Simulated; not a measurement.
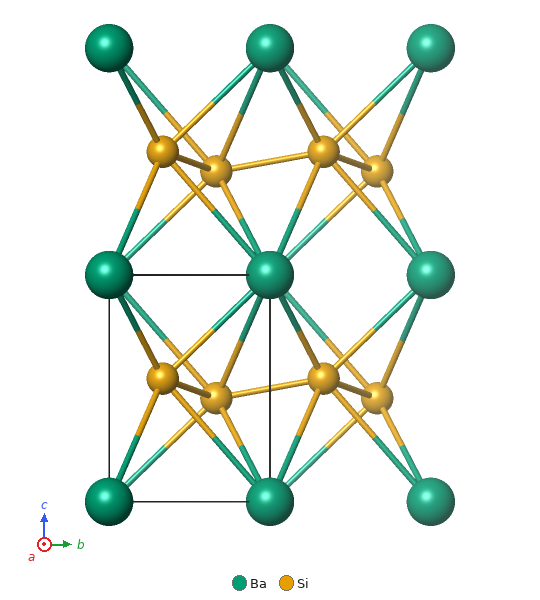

Projection along an edge of the hexagonal mesh, stacking direction c upwards. Every atom sits on one of the three columns of the mesh; call them A, B, C in the order in which they first turn up. The sequence starts with the first layer at or above the cell's origin.

BaSi₂ (space group P-3m1, No. 164). Coordinates: the geometry relaxed at a target pressure of 15 GPa with DFT PBEsol, scalar-relativistic, plane waves, PAW.

**List the layers of one repeat.**

Ba(A) – Si(B) – Si(C) (three layers in 4.73 Å).

Heights of the layers:

```
layer  atoms (column)  height (Å)  to next (Å)
    1           Ba(A)        0.00         2.16
    2           Si(B)        2.16         0.41
    3           Si(C)        2.57         2.16
```

Run time: the run behind this (3 atoms in its input) took 38 s (wall time) on one thread (processor not recorded). The program was a development build.
